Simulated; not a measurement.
## Electronic structure of Cd$_{4}$TeSe$_{3}$ in real space

Input

```
crystal:
  lattice:
    - [4.4693518491, 0.0, 0.0]
    - [0.0, 8.9614598086, 0.0]
    - [0.0, 0.0, 6.268114]
  atoms:
    - { symbol: Cd, position: [0.0, 0.238315, 0.008231] }
    - { symbol: Cd, position: [0.5, 0.0, 0.504459] }
    - { symbol: Cd, position: [0.0, 0.761685, 0.008231] }
    - { symbol: Cd, position: [0.5, 0.5, 0.477917] }
    - { symbol: Te, position: [0.0, 0.5, 0.752899] }
    - { symbol: Se, position: [0.5, 0.243177, 0.250086] }
    - { symbol: Se, position: [0.0, 0.0, 0.748091] }
    - { symbol: Se, position: [0.5, 0.756823, 0.250086] }
kpoints:
  mp_grid: { grid: [6, 2, 4] }
hamiltonian:
  xc: pbesol
scf:
  occupations: { method: fermi_dirac, width: 0.03 }
relax:
  f_tol: 0.01
  cell: {}
  max_steps: 120
output:
  write_density: true
  write_potential: true
  elf: true
  volumetric_format: npy
```

Launched as:

```sh
dft run input.yaml --threads 4 --pin off --max-ram 4608MiB --backend cpu --events-out ev --progress --plain --runs-dir out
```

Below, planes, directions and counts refer to the conventional cell (a = 4.38 Å, b = 8.79 Å, c = 6.14 Å, α = 90.00°, β = 90.00°, γ = 90.00°).

The fields are those of the run's last geometry, not of the input's.

Space group Pmm2; a cell that goes back to a database of computed crystals (as listed there, or changed since), not necessarily the ambient phase; started from the database structure prototype, which need not be the ambient phase.

Method: DFT, PBEsol, plane waves, PAW.

The density is the valence pseudo-density of a PAW calculation; it isn't the true density close to the nuclei.

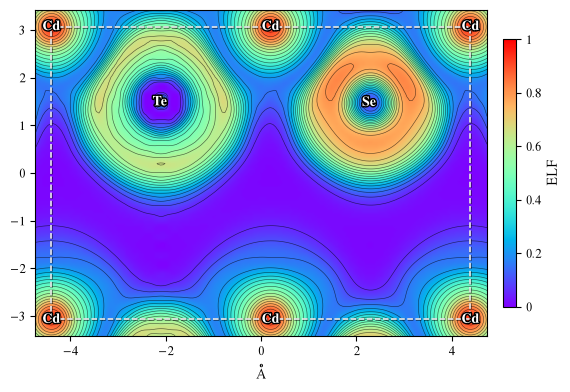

Figure 1. ELF on the (100) plane of the conventional cell.

Question: What do the fields say about this system?

Answer: The plane passes through Cd, Te and Se nuclei.
Cd–Se (2.63 Å): the ELF is about 0.40 at the midpoint.
Cd–Te (2.79 Å): the ELF is about 0.50 at the midpoint and 0.15 at its lowest between the atoms.
The features right at Cd lie inside the PAW spheres, where the map follows smoothed inner orbitals and isn't to be read closely.

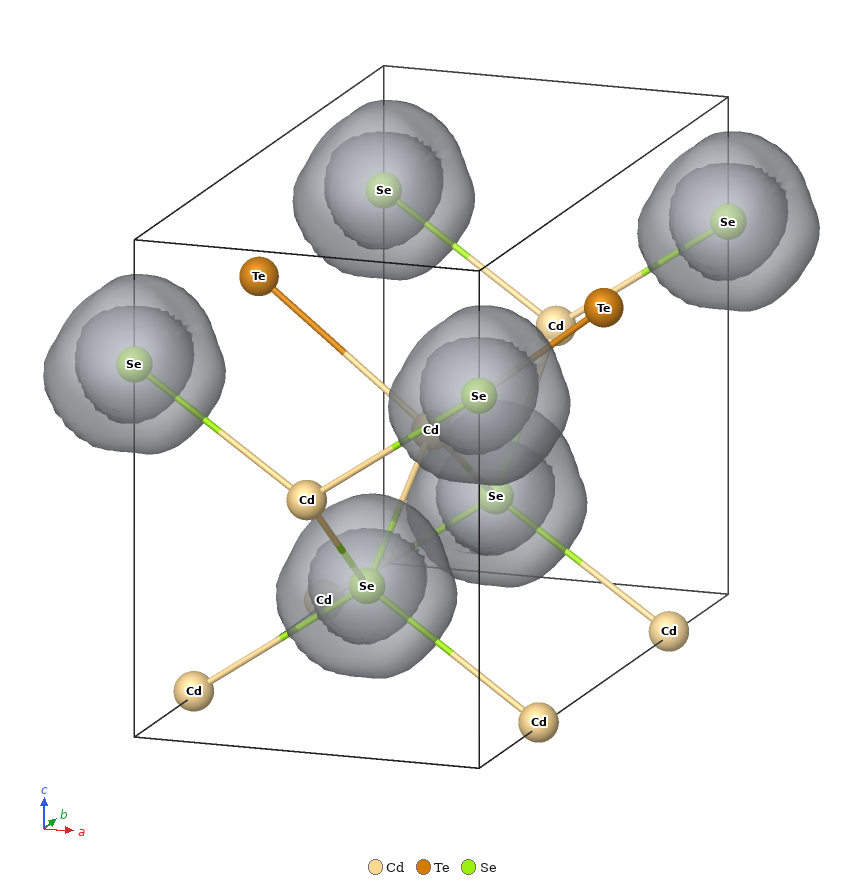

Figure 2. Isosurface of the ELF at 0.75 (grey), seen slightly off an axis. Only the valence region is drawn (cores and ρ < 0.01 e/Å³ removed). Sticks mark near contacts.

Question: Describe the localisation domains.

Answer: The ELF exceeds this value in three regions wrapped around Se (the valence shell of each), counted in one cell of 8 atoms. Regions shared between cells count once. Profiles from the grid: Cd–Te (2.78 Å): the ELF is about 0.50 at the midpoint and 0.20 at its lowest between the atoms.

Question: Does the calculation make it a metal, or give it a gap?

Answer: It is gapped, with a Kohn–Sham gap of 0.32 eV at the computed k-points (the band edges may lie off the mesh, which would make the gap smaller).

Time and hardware: the PBEsol relaxation behind this (8 atoms in its input) took 66 s on 4 threads of Arm Neoverse V1, with a peak memory of 0.94 GiB. The host was shared, and the program was a development build.
